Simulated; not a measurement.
## Bi$_{2}$Te$_{2}$S: band-structure calculation (part 2 of 2)

Continued. System: Bi$_{2}$Te$_{2}$S (R-3m, 5 atoms in the cell). Method: DFT, HSE06, plane waves, PAW, no spin polarisation; cutoff 420 eV, 4×4×4 k-mesh, fixed occupations. The structure derives from an entry of the Crystallography Open Database. The geometry comes from this level: r2scan-rvv10 (a point of a series of strains). It belongs to a series of runs on one base structure; here: uniaxial_z strain -2.7%.

Geometry of the input (Å; fractional positions):
```
2.1279  1.2285  9.8705
-2.1279  1.2285  9.8705
0.0000  -2.4571  9.8705
Bi 0.6090  0.6090  0.6090
Bi 0.3910  0.3910  0.3910
Te 0.2161  0.2161  0.2161
Te 0.7839  0.7839  0.7839
S  0.0000  0.0000  0.0000
```

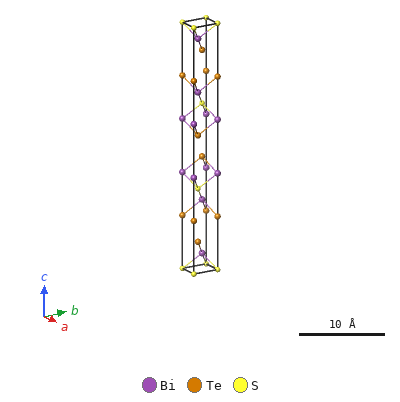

Figure 1. The input geometry (ball-and-stick view of the cell 3 times as large as that of the calculation, set on its symmetry axes, seen slightly off an axis).

### What the program printed, continued
```
SCF iter   1: F=—  HF=-39673.221013 eV  |F-HF|=—  |Δ(HF+E_count)|=         —  Δρ=4.41e-3  dr2=3.76e-2  ethr=1.13e-8  ⟨swp⟩=10.5  Hψ=3614  notcnv=0
preconditioner: auto → none  [insulator: Δε(μ)=0.518 eV  Ē_g=9.055 eV  n_scr=36 (ndim 8)  ℏωp=15.8 eV  f_vac=0.013]
SCF iter   2: F=—  HF=-39673.213123 eV  |F-HF|=—  |Δ(HF+E_count)|=   7.89e-3  Δρ=1.86e-3  dr2=5.82e-3  ethr=1.13e-8  ⟨swp⟩=7.4  Hψ=2904  notcnv=0
SCF iter   3: F=—  HF=-39673.226043 eV  |F-HF|=—  |Δ(HF+E_count)|=   1.29e-2  Δρ=1.32e-3  dr2=3.74e-3  ethr=1.13e-8  ⟨swp⟩=7.1  Hψ=2746  notcnv=0
SCF iter   4: F=—  HF=-39673.225231 eV  |F-HF|=—  |Δ(HF+E_count)|=   8.12e-4  Δρ=2.49e-4  dr2=1.94e-4  ethr=1.13e-8  ⟨swp⟩=5.8  Hψ=2305  notcnv=0
SCF iter   5: F=—  HF=-39673.225705 eV  |F-HF|=—  |Δ(HF+E_count)|=   4.74e-4  Δρ=1.96e-4  dr2=1.22e-4  ethr=1.13e-8  ⟨swp⟩=5.0  Hψ=2043  notcnv=0
SCF iter   6: F=—  HF=-39673.225675 eV  |F-HF|=—  |Δ(HF+E_count)|=   2.98e-5  Δρ=3.86e-5  dr2=7.54e-6  ethr=1.13e-8  ⟨swp⟩=5.0  Hψ=1598  notcnv=0
SCF iter   7: F=-39673.225674 eV  HF=-39673.225674 eV  |F-HF|=1.22e-7  |Δ(HF+E_count)|=   1.21e-6  Δρ=1.39e-5  dr2=2.08e-6  ethr=8.42e-9  ⟨swp⟩=3.0  Hψ=1214  notcnv=0
SCF 2 stopped early in 7 iterations: F = -39673.225674 eV  dr2 = 2.08e-6
  Residual-converged pass: ⟨swp⟩=4.1  Hψ=1803  notcnv=0  max |occ|·‖R‖ = 6.1e-6 eV (tolerance 6.7e-6 eV)  dr2=2.08e-6  dr2_onsite=2.60e-8  max |Δocc| = 0.0e0
hybrid outer 1: dexx = +1.571e-2 eV, tail = 1.25e-4 eV
Exchange kernel: α = 0.2500, screened, ω = 0.2079 Å⁻¹, Wigner–Seitz truncation, v(0) = 1040.0884 eV·Å³, q-mesh 4×4×4, nearest image of the exchange supercell L = 17.02 Å, pair-density grid 25×72×25, without the augmentation charges, whose exchange is taken in its separable form by FFT convolution over the k-point mesh (the finest that the files' search goes to), smooth part of the exact exchange by density-matrix convolution
Frozen-core exchange: fock
SCF iter   1: F=—  HF=-39673.225345 eV  |F-HF|=—  |Δ(HF+E_count)|=         —  Δρ=2.70e-5  dr2=1.53e-6  ethr=9.21e-7  ⟨swp⟩=2.1  Hψ=1119  notcnv=0
preconditioner: auto → none  [insulator: Δε(μ)=0.538 eV  Ē_g=9.055 eV  n_scr=36 (ndim 8)  ℏωp=15.8 eV  f_vac=0.014]
SCF iter   2: F=—  HF=-39673.225346 eV  |F-HF|=—  |Δ(HF+E_count)|=   1.54e-6  Δρ=1.70e-5  dr2=4.60e-7  ethr=2.05e-9  ⟨swp⟩=4.8  Hψ=1890  notcnv=0
SCF iter   3: F=—  HF=-39673.225346 eV  |F-HF|=—  |Δ(HF+E_count)|=   8.27e-8  Δρ=7.33e-6  dr2=6.29e-8  ethr=5.94e-10  ⟨swp⟩=3.0  Hψ=1151  notcnv=0
SCF iter   4: F=—  HF=-39673.225346 eV  |F-HF|=—  |Δ(HF+E_count)|=   8.67e-8  Δρ=2.23e-6  dr2=1.22e-8  ethr=8.00e-11  ⟨swp⟩=4.7  Hψ=1444  notcnv=0  defer=1
SCF iter   5: F=-39673.225346 eV  HF=-39673.225346 eV  |F-HF|=2.33e-10  |Δ(HF+E_count)|=   1.57e-9  Δρ=5.54e-7  dr2=9.48e-10  ethr=1.65e-11  ⟨swp⟩=3.0  Hψ=1280  notcnv=0
SCF 3 converged in 5 iterations: F = -39673.225346 eV  dr2 = 9.48e-10
  Residual-converged pass: ⟨swp⟩=4.0  Hψ=1621  notcnv=0  max |occ|·‖R‖ = 7.0e-7 eV (tolerance 7.0e-7 eV)  dr2=9.58e-10  dr2_onsite=9.07e-11  max |Δocc| = 0.0e0
hybrid outer 2: dexx = +1.010e-6 eV, tail = 1.89e-8 eV, Δε = 2.12e-3 eV (about 5.24e-5 eV left of the loop's levels), ΔF = 3.15e-3 eV/Å (tail 4.75e-4)
NSCF: frozen V_eff on 8 k-points
hybrid SCF converged: 2 outer / 12 inner (+6 warm-up), last move |dexx| = 1.01e-6 eV, tail = 1.89e-8 eV
Stability not checked: this state was not tested for a lower state beside it, because the functional holds exact exchange (a hybrid, or Hartree-Fock), whose exchange loop this test does not read (fock_operator; see scf.lower_state_search)
Free energy (F): -39673.225346 eV
Frozen-core exchange: fock
Harris-Foulkes:  -39673.225346 eV  (|F-HF|=2.33e-10)
Internal energy: -39673.225346 eV  (E = F + TS)
E sigma→0 (E₀):  -39673.225346 eV
Fermi energy:    8.732006 eV
--- Per-component energies (eV) ---
  E_band       = -865.529111
  E_kinetic    = 1066.244774
  E_local      = -5823.114973  (includes V_loc(G=0)·N_el)
  E_nonlocal   = 531.845607
  E_hartree    = 2705.474308
  E_xc         = -522.253813
  E_vxc        = -469.133668  (∫ρ·V_xc dr)
  E_exx        = -171.202629  (= α·E_x^exact, valence–valence)
  E_paw        = -31224.900369  (= ΣΔE_a)
  E_vpaw       = -1239.912882  (= ΣTr[D̂ρ^β])
  E_aug_tail   = -0.001252  (compensation charges beyond the density's cutoff)
  E_ewald      = -6235.165132
  E_core_change = -0.151864  (= ΣΔE_core)
  E_smearing   = -0.000000  (= −TS)
  E_closure    = -0.000005  (closes the sum)
  Σ components = -39673.225346   (vs F -39673.225346, Δ=0.00e0)
--- Forces (eV/Å), atoms counted from 1 ---
  atom   1  Bi     0.00000000    -0.00000000    -0.14029898
  atom   2  Bi     0.00000000     0.00000000     0.14029898
  atom   3  Te     0.00000000     0.00000000     0.15063633
  atom   4  Te     0.00000000    -0.00000000    -0.15063633
  atom   5  S      0.00000000     0.00000000     0.00000000
  max |Σ_I F_I| component: 4.63e-18 eV/Å
--- Stress (GPa, compression-positive) ---
        0.732765       0.000000       0.000000
        0.000000       0.732765       0.000000
        0.000000       0.000000       0.850026
  P = ⅓ Tr σ = 0.7719 GPa (7.719 kbar)
--- Band table (eV; the first three rows and the last of 13) ---
  k-point 0: bands = ["-30.3264", "-30.3264", "-30.3228", "-30.3228", "-30.3166", "-30.3166", "-30.3163", "-30.3163", "-30.3147", "-30.3144", "-16.4830", "-16.4830", "-16.4776", "-16.4776", "-16.4619", "-16.4609", "-16.4609", "-16.4606", "-16.4513", "-16.4513", "-6.7804", "-5.2585", "-4.4388", "-0.7614", "-0.4520", "5.8399", "5.8399", "6.1798", "6.4669", "7.1903", "7.1903", "7.6989", "7.6989", "8.7320", "9.2703", "10.1249", "10.1249", "11.3005", "11.7881"]
  k-point 1: bands = ["-30.3262", "-30.3260", "-30.3234", "-30.3221", "-30.3173", "-30.3165", "-30.3162", "-30.3156", "-30.3140", "-30.3136", "-16.4938", "-16.4853", "-16.4788", "-16.4731", "-16.4653", "-16.4582", "-16.4553", "-16.4547", "-16.4502", "-16.4481", "-6.2172", "-4.6944", "-4.0647", "-1.4538", "-0.9330", "4.0529", "4.8129", "5.0683", "5.1695", "6.5301", "6.6432", "7.3960", "7.4819", "7.9717", "10.1523", "11.1201", "11.3823", "11.7706", "12.1241"]
  k-point 2: bands = ["-30.3258", "-30.3257", "-30.3243", "-30.3216", "-30.3177", "-30.3164", "-30.3160", "-30.3151", "-30.3131", "-30.3130", "-16.5057", "-16.4934", "-16.4793", "-16.4689", "-16.4686", "-16.4602", "-16.4490", "-16.4469", "-16.4430", "-16.4425", "-5.2559", "-3.8925", "-3.6474", "-2.3066", "-2.1269", "2.6072", "4.5498", "4.8219", "5.1115", "5.2845", "5.8473", "6.2791", "7.3748", "7.9967", "9.9610", "10.8270", "12.1086", "12.4659", "12.7025"]
  k-point 12: bands = ["-30.3264", "-30.3264", "-30.3228", "-30.3228", "-30.3166", "-30.3166", "-30.3164", "-30.3164", "-30.3147", "-30.3144", "-16.4830", "-16.4830", "-16.4776", "-16.4776", "-16.4618", "-16.4609", "-16.4609", "-16.4606", "-16.4513", "-16.4513", "-6.7458", "-5.4919", "-4.0757", "-1.5205", "0.2232", "5.6626", "5.8382", "5.8382", "7.1815", "7.3855", "7.3855", "7.4397", "7.4397", "8.0113", "9.9110", "10.4579", "10.4579", "11.1540", "11.4198"]
```

### File bands.tsv
```
# k_distance	band_0	band_1	band_2	band_3	band_4	band_5	band_6	band_7	band_8	band_9	band_10	band_11	band_12	band_13	band_14	band_15	band_16	band_17	band_18	band_19	band_20	band_21	band_22	band_23	band_24	band_25	band_26	band_27	band_28	band_29	band_30	band_31	band_32	band_33	band_34	band_35	band_36	band_37	band_38
# fermi_ev = 8.732006
# lock_threshold_ev = 1e-6
# [0, 0, 0] at k_distance = 0.000000
# [0.5, 0.5, 0.5] at k_distance = 0.318282
# [0.8235535014, 0.1764464986, 0.5] at k_distance = 1.273656
# [0.5, -0.1764464986, 0.1764464986] at k_distance = 1.491659
# [0.5, 0, 0] at k_distance = 2.012663
# [0.3382232493, -0.3382232493, 0] at k_distance = 2.523307
# [0.6617767507, 0, 0.3382232493] at k_distance = 2.736964
# [0.5, 0, 0.5] at k_distance = 3.214651
# levels_relative_to = fermi_ev
# free_energy_ev = -39673.225346
# largest_residual_norms_ev = 5.110e-4 6.680e-4 6.111e-4 5.605e-4 3.271e-4 3.700e-4 3.945e-4 3.884e-4 3.944e-4 3.943e-4 1.402e-4 1.298e-4 1.413e-4 1.335e-4 1.441e-4 2.384e-4 2.146e-4 1.618e-4 1.817e-4 1.799e-4 3.399e-4 3.697e-4 3.762e-4 3.203e-4 3.293e-4 1.095e-3 1.144e-3 1.038e-3 1.246e-3 1.452e-3 1.192e-3 1.092e-3 7.644e-4 1.260e-3 1.363e-3 1.113e-3 1.233e-3 1.226e-3 1.535e-3
0.000000	-39.058427	-39.058427	-39.054792	-39.054792	-39.048642	-39.048642	-39.048353	-39.048353	-39.046692	-39.046379	-25.214997	-25.214997	-25.209566	-25.209566	-25.193884	-25.192920	-25.192920	-25.192560	-25.183313	-25.183313	-15.512410	-13.990555	-13.170777	-9.493423	-9.184053	-2.892140	-2.892140	-2.552251	-2.265081	-1.541675	-1.541675	-1.033151	-1.033151	0.000000	0.538309	1.392876	1.392876	2.568531	3.056079
0.318282	-39.058421	-39.058421	-39.054791	-39.054791	-39.048648	-39.048648	-39.048357	-39.048357	-39.046709	-39.046384	-25.214995	-25.214995	-25.209564	-25.209564	-25.193855	-25.192939	-25.192939	-25.192601	-25.183303	-25.183303	-15.477788	-14.223905	-12.807682	-10.252538	-8.508800	-3.069409	-2.893776	-2.893776	-1.550486	-1.346523	-1.346523	-1.292264	-1.292264	-0.720748	1.178972	1.725851	1.725851	2.422024	2.687754
1.273656	-39.058354	-39.056243	-39.056080	-39.054476	-39.049000	-39.048319	-39.048262	-39.047022	-39.045036	-39.045025	-25.225969	-25.221854	-25.221198	-25.206592	-25.188842	-25.188504	-25.186803	-25.182174	-25.177527	-25.176881	-13.756892	-11.929238	-11.853174	-11.679991	-11.583852	-5.401057	-5.105357	-5.099172	-4.220391	-3.549327	-2.769177	-2.190804	-1.263775	-0.917243	1.886488	2.624140	3.608798	3.618211	4.613707
1.491659	-39.058354	-39.056243	-39.056080	-39.054476	-39.049000	-39.048319	-39.048262	-39.047022	-39.045036	-39.045025	-25.225969	-25.221854	-25.221198	-25.206592	-25.188842	-25.188504	-25.186803	-25.182174	-25.177527	-25.176881	-13.756892	-11.929238	-11.853174	-11.679991	-11.583852	-5.401057	-5.105357	-5.099172	-4.220391	-3.549327	-2.769177	-2.190804	-1.263775	-0.917243	1.886488	2.624140	3.608798	3.618211	4.613707
2.012663	-39.057764	-39.057674	-39.056260	-39.053573	-39.049688	-39.048357	-39.047956	-39.047079	-39.045060	-39.044998	-25.237662	-25.225428	-25.211296	-25.200922	-25.200591	-25.192158	-25.180989	-25.178955	-25.174960	-25.174500	-13.987945	-12.624480	-12.379364	-11.038557	-10.858887	-6.124764	-4.182176	-3.910129	-3.620493	-3.447519	-2.884664	-2.452950	-1.357251	-0.735316	1.229026	2.094962	3.376639	3.733891	3.970475
2.523307	-39.058356	-39.056196	-39.056120	-39.054480	-39.048993	-39.048302	-39.048279	-39.047020	-39.045028	-39.045028	-25.225829	-25.221662	-25.221525	-25.206615	-25.188719	-25.188175	-25.187217	-25.182152	-25.177349	-25.177082	-13.754084	-11.899669	-11.856674	-11.659701	-11.632211	-5.419578	-5.151958	-5.068099	-4.217226	-3.250467	-3.139095	-1.992042	-1.436252	-0.898543	1.899672	2.933453	3.068049	4.204394	4.254566
2.736964	-39.058356	-39.056196	-39.056120	-39.054480	-39.048993	-39.048302	-39.048279	-39.047020	-39.045028	-39.045028	-25.225829	-25.221662	-25.221525	-25.206615	-25.188719	-25.188175	-25.187217	-25.182152	-25.177349	-25.177082	-13.754084	-11.899669	-11.856674	-11.659701	-11.632211	-5.419578	-5.151958	-5.068099	-4.217226	-3.250467	-3.139095	-1.992042	-1.436252	-0.898543	1.899672	2.933453	3.068049	4.204394	4.254566
3.214651	-39.057770	-39.057674	-39.056265	-39.053582	-39.049687	-39.048364	-39.047956	-39.047089	-39.045067	-39.045006	-25.237610	-25.225484	-25.211314	-25.200917	-25.200590	-25.192176	-25.180954	-25.178957	-25.174995	-25.174504	-13.987674	-12.642381	-12.317141	-11.305055	-10.623888	-5.840931	-4.582797	-4.328849	-4.244017	-2.487070	-2.169688	-2.134222	-1.870544	-1.190189	1.857197	2.194536	2.893545	3.278195	3.716361
```

### File rho_z.tsv
```
# z_ang	rho[e/angstrom^3]
# format = dft-planar-average/11
# lattice	2.127906026	1.228547117	9.870472985
# lattice	-2.127906026	1.228547117	9.870472985
# lattice	0.000000000	-2.457094234	9.870472985
# sites	5
# site	83	0.000000000	0.000000000	18.033692010
# site	83	0.000000000	0.000000000	11.577726945
# site	52	0.000000000	0.000000000	6.398205928
# site	52	0.000000000	0.000000000	23.213213027
# site	16	0.000000000	0.000000000	0.000000000
0.000000	2.413862e-1
0.339057	2.523192e-1
0.678114	2.859145e-1
1.017170	3.404726e-1
1.356227	4.062852e-1
1.695284	4.697563e-1
2.034341	5.196348e-1
2.373397	5.467619e-1
2.712454	5.471554e-1
3.051511	5.263487e-1
3.390568	4.963642e-1
3.729625	4.699625e-1
4.068681	4.563698e-1
4.407738	4.563591e-1
4.746795	4.616823e-1
5.085852	4.642383e-1
5.424908	4.616823e-1
5.763965	4.563591e-1
6.103022	4.563698e-1
6.442079	4.699625e-1
6.781136	4.963642e-1
7.120192	5.263487e-1
7.459249	5.471554e-1
7.798306	5.467619e-1
8.137363	5.196348e-1
8.476419	4.697563e-1
8.815476	4.062852e-1
9.154533	3.404726e-1
9.493590	2.859145e-1
9.832647	2.523192e-1
```

### File v_z.tsv
```
# z_ang	v_es[eV]	v_tot[eV]
# format = dft-planar-average/11
# xc	hse06
# density_cutoff_ev	1680
# datasets	Bi=:simpson_from_first_knot:soft:fock:shift=0	Te=:simpson_from_first_knot:soft:fock:shift=0	S=:simpson_from_first_knot:soft:fock:shift=0
# lattice	2.127906026	1.228547117	9.870472985
# lattice	-2.127906026	1.228547117	9.870472985
# lattice	0.000000000	-2.457094234	9.870472985
# sites	5
# site	83	0.000000000	0.000000000	18.033692010
# site	83	0.000000000	0.000000000	11.577726945
# site	52	0.000000000	0.000000000	6.398205928
# site	52	0.000000000	0.000000000	23.213213027
# site	16	0.000000000	0.000000000	0.000000000
0.000000	6.807766e0	-9.153095e-1
0.339057	6.930969e0	-7.900941e-1
0.678114	7.244026e0	-4.739982e-1
1.017170	7.641794e0	-7.872358e-2
1.356227	8.056207e0	3.158934e-1
1.695284	8.354985e0	5.779217e-1
2.034341	8.302044e0	4.903355e-1
2.373397	7.761903e0	-7.458844e-2
2.712454	6.815695e0	-1.038957e0
3.051511	5.696494e0	-2.173339e0
3.390568	4.629496e0	-3.257323e0
3.729625	3.754935e0	-4.154054e0
4.068681	3.116460e0	-4.823395e0
4.407738	2.707677e0	-5.265441e0
4.746795	2.519937e0	-5.475776e0
5.085852	2.479465e0	-5.523629e0
5.424908	2.519937e0	-5.475776e0
5.763965	2.707677e0	-5.265441e0
6.103022	3.116460e0	-4.823395e0
6.442079	3.754935e0	-4.154054e0
6.781136	4.629496e0	-3.257323e0
7.120192	5.696494e0	-2.173339e0
7.459249	6.815695e0	-1.038957e0
7.798306	7.761903e0	-7.458844e-2
8.137363	8.302044e0	4.903355e-1
8.476419	8.354985e0	5.779217e-1
8.815476	8.056207e0	3.158934e-1
9.154533	7.641794e0	-7.872358e-2
9.493590	7.244026e0	-4.739982e-1
9.832647	6.930969e0	-7.900941e-1
```

### Summary

| quantity | value |
| --- | --- |
| outcome | converged |
| space group (tolerance 0.01 Å) | R-3m (166) |
| electrons treated | 68 |
| free energy | −39673.2253 eV |
| Fermi energy | 8.732 eV |
| gap on the k-point mesh | 0.54 eV |
| pressure | 0.77 GPa |
| largest force (length of the vector) | 0.151 eV/Å |
| hardware | 4 threads of Intel Xeon @ 2.50GHz (Skylake/Cascade Lake), 189 GiB of memory available, shared host |
| wall time | 6.8 min (CPU time 22 min) |
| peak memory | 3.1 GiB |

### Remarks

Warnings of the run: the exchange loop's threshold is looser than advised for the stress; the SCF threshold is looser than advised for the printed stress. Spin–orbit coupling is left out, which matters for Bi.
